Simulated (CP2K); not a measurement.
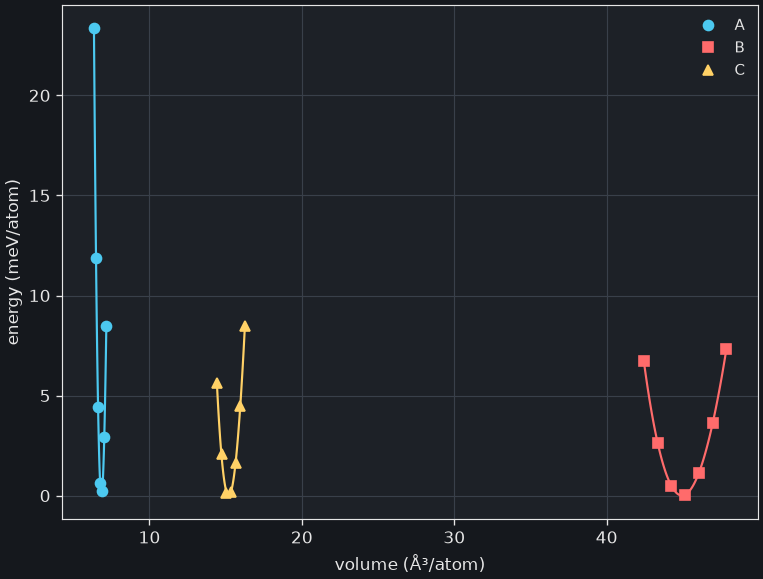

Plotted: energy against volume, with one curve for each compound, for Be₂C, K₂Te and Li₂S (all in space group Fm-3m (No. 225)). The labels are replaced by letters.

Calculation (CP2K 2026.2): DFT in Gaussian orbitals with a plane-wave density, no spin polarisation; energies at scaled volumes of the given cell, shape and fractions fixed, counted from the fit's minimum, third-order Birch-Murnaghan fit. Level: PBEsol.

occupations Fermi–Dirac; potentials GTH PBE with UZH TZVP basis.

### Which letter stands for which compound?

A: Be2C; B: K2Te; C: Li2S.

Timing: 3 timed runs behind this (PBEsol equation of state) needed 4 to 5.7 min of wall time each, on one thread of various AMD EPYC, Arm Neoverse and Intel Xeon processors. Shared hosts.
